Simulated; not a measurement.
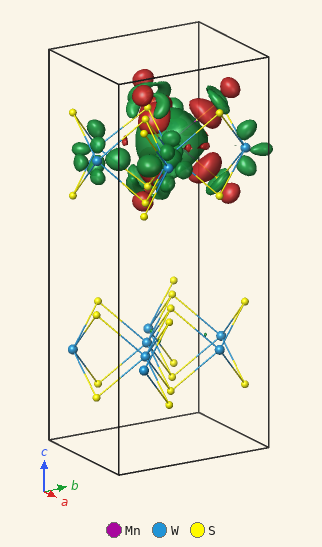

The picture shows: MnW13S28 (cell charge −1, with a compensating background) (cell with a defect). Isosurfaces of the spin density (up minus down) at +0.008 (green) and −0.008 e/Å³ (red), seen slightly off an axis. Sticks mark near contacts.

Spin-polarised.

Computed with an electronic-structure code, DFT PBE, scalar-relativistic, plane waves, PAW.

The density is the valence pseudo-density of a PAW calculation; it isn't the true density close to the nuclei.

### Where is the spin, and how is it ordered?

The spin density sits on Mn: +1.7 μB in one cell of 42 atoms: a single local moment. The cell of the calculation (42 atoms) carries 2.0 μB of net spin moment.

Time and hardware: a run of the PBE relaxation behind this took 4.7 min of wall time on 4 threads of Arm Neoverse V1. Shared host; development build.
